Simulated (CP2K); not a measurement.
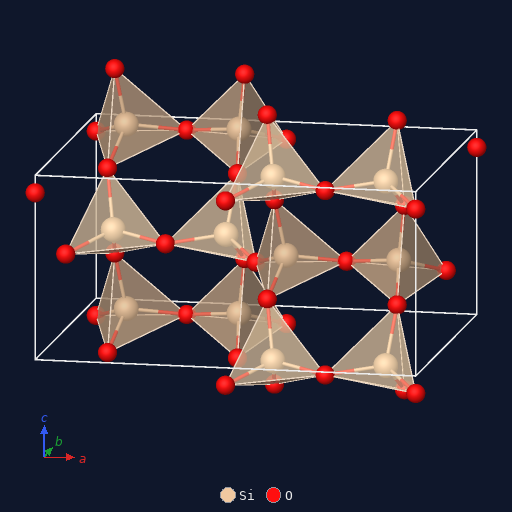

System: SiO₂, space group Ima2 (No. 46). The picture shows the conventional cell.

The given structure:
```yaml
crystal:
  lattice:
    - [6.93329, 0.00000, 0.00000]
    - [-5.16163, 4.62905, 0.00000]
    - [-2.36633, -1.74790, 6.27821]
  atoms:
    - { symbol: Si, position: [0.14340, 0.89817, 0.04157] }
    - { symbol: Si, position: [0.85660, 0.10183, 0.95843] }
    - { symbol: Si, position: [0.14340, 0.60183, 0.74523] }
    - { symbol: Si, position: [0.85660, 0.39817, 0.25477] }
    - { symbol: O, position: [0.90569, 0.90569, 0.00000] }
    - { symbol: O, position: [0.90569, 0.40569, 0.50000] }
    - { symbol: O, position: [0.03390, 0.70843, 0.82547] }
    - { symbol: O, position: [0.88296, 0.20843, 0.17453] }
    - { symbol: O, position: [0.12464, 0.73590, 0.23008] }
    - { symbol: O, position: [0.50582, 0.89456, 0.76992] }
    - { symbol: O, position: [0.12464, 0.39456, 0.88874] }
    - { symbol: O, position: [0.50582, 0.23590, 0.11126] }
```

Method: DFT in Gaussian orbitals with a plane-wave density, no spin polarisation; energies at scaled volumes of the given cell, shape and fractions fixed, counted from the fit's minimum, third-order Birch-Murnaghan fit (CP2K 2026.2). Level: PBE.

- k mesh: 6×6×6
- occupations: Fermi–Dirac
- smearing width: 0.05 eV
- potentials: GTH PBE with UZH TZVP basis
- density cutoff: 8163 eV
- program settings: ngrids 4, basis sets Si TZVP-MOLOPT-PBE-GTH-q4, basis sets O TZVP-MOLOPT-PBE-GTH-q6, cutoff ry 600 Ry, rel cutoff ry 60 Ry

What does the calculation give for the energy and pressure against volume? The volume takes the values 15.78, 16.12, 16.46, 16.79, 17.13, 17.46, 17.80 Å³/atom.

A third-order Birch–Murnaghan fit gives V0 = 17.11 Å³/atom, B0 = 133 GPa and B′ = 4.1. The energy is 49.20 meV/atom at volume 15.78 Å³/atom and 10.68 meV/atom at 17.80 Å³/atom; the lowest computed point is at volume 17.13 Å³/atom (0.00 meV/atom), and no other minimum shows. The pressure falls from 12.69 GPa at volume 15.78 Å³/atom to −4.83 GPa at 17.80 Å³/atom, and changes sign near 17.11 Å³/atom.

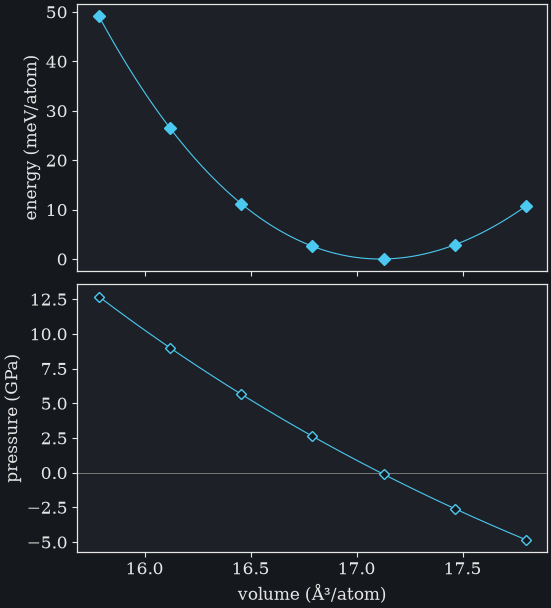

Limits of the calculation: the atomic fractions, and in a volume scan the shape, are frozen while scaling, which makes layered, chain and framework solids too stiff.

Time and hardware: the PBE equation of state behind this (12 atoms in its input) took 8.6 min of wall time on 2 threads of Arm Neoverse V2. The host was shared with other jobs, which can slow a run.
